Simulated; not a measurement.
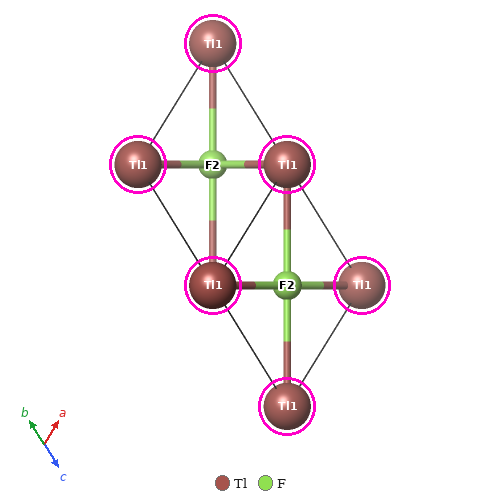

The system is TlF (I4/mmm, No. 139; 2 atoms in the cell); the picture shows the reference structure. Atom Tl1 is moved over a plane while all other atoms and the cell stay fixed (its periodic images move with it) (x along [1 0 0], y along [0 1 0], z along [0 0 1] of the conventional cell). Coordinates scanned: (1) shift of Tl1 along y; (2) shift of Tl1 along z. Grid: 5 × 5 points; 8 points were computed and 13 follow by symmetry. At 4 points there is no value. Points are written as (first, second). Energies: meV per cell, counted from the lowest grid point. The reference cell is the one listed in the database, not relaxed at this level. Computed with an electronic-structure code, DFT PBE+D3(BJ), scalar-relativistic, plane waves, PAW. Settings: cutoff 420 eV, k-mesh 10×10×10, gaussian smearing 0.05 eV, no spin polarisation.

Its coordinates:

```xyz
2
Lattice="-1.8855 1.8855 3.0575 1.8855 -1.8855 3.0575 1.8855 1.8855 -3.0575" Properties=species:S:1:pos:R:3 pbc="T T T"
Tl    0.0000    0.0000    0.0000
F     0.0000    0.0000    3.0575
```

Range: shift of Tl1 along y from −0.2 to 0.2 Å; shift of Tl1 along z from −0.2 to 0.2 Å.

> Predict the map.

The lowest grid point is at (0.0 Å, −0.2 Å). It lies at the edge of the scanned range, so the true minimum may lie outside. The reference structure, at (0.0 Å, 0.0 Å), is a saddle of this map. The highest grid point, (−0.2 Å, 0.0 Å), lies 28.1 meV above the lowest.

| shift of Tl1 along z ↓, shift of Tl1 along y → | −0.2 | −0.1 | 0.0 | 0.1 | 0.2 |
| --- | --- | --- | --- | --- | --- |
| 0.2 | 20.2 | 4.8 | 0.0 | 4.8 | 20.2 |
| 0.1 | 26.0 | – | 5.6 | – | 26.0 |
| 0.0 | 28.1 | 12.5 | 7.7 | 12.5 | 28.1 |
| −0.1 | 26.0 | – | 5.6 | – | 26.0 |
| −0.2 | 20.2 | 4.8 | 0.0 | 4.8 | 20.2 |

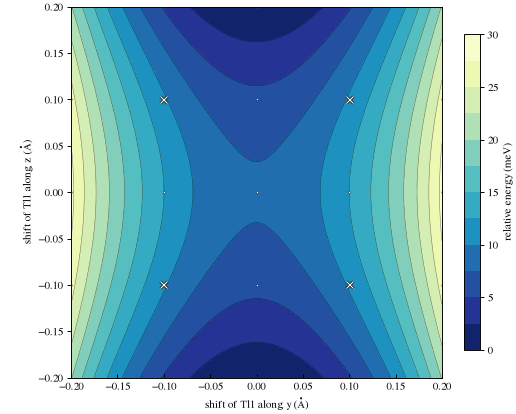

Drawn: filled contours, crosses at grid points without a value, dots at the grid points. Between grid points the surface is interpolated.
